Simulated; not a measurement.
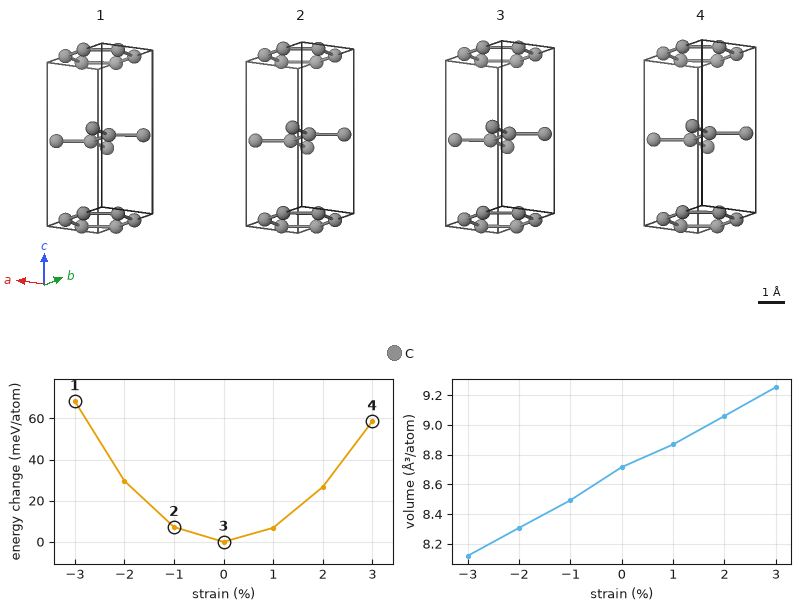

Members of a series of calculations on a crystal of C (set up in Fmmm), marked on the first curve. The picture is a ball-and-stick view of the cell of the calculation, seen from a free direction.

Level of theory: DFT LDA, scalar-relativistic, plane waves, PAW. Settings: plane-wave cutoff 420 eV; k-point mesh 14 × 8 × 6; occupations gaussian; smearing width 0.1 eV; no spin polarisation.

**Which kind of strain is it, and how does the structure respond?**

Biaxial strain in the a–b plane, c and atoms relaxed. 1 (strain −3.0 %): energy change 68.3 meV/atom, volume 8.12 Å³ per atom. 2 (strain −1.0 %): energy change 7.2 meV/atom, volume 8.49 Å³ per atom. 3 (strain 0.0 %): energy change 0.0 meV/atom, volume 8.72 Å³ per atom. 4 (strain 3.0 %): energy change 58.6 meV/atom, volume 9.25 Å³ per atom. The rest compares 1 with 4. The volume changes by +14.0 %, with a 2.372 → 2.519 Å (+6.2 %), b 4.106 → 4.360 Å (+6.2 %), c 6.668 → 6.740 Å (+1.1 %). Some distances before and after: C–C 1.369 → 1.454 Å.

Limits of the set-up: without a dispersion correction the spacing of layers or molecules that only dispersion holds together is unreliable.

Wall-clock times with 8 atoms in the input, where recorded: LDA single point, 22 s on one thread of AMD EPYC 7R43 (Zen 3); LDA cell relaxation (6 runs), 70 s to 2.2 min each on one thread of Arm Neoverse V1. This isn't a like-for-like benchmark. The hosts were shared, so the times are rough. The program was a development build.
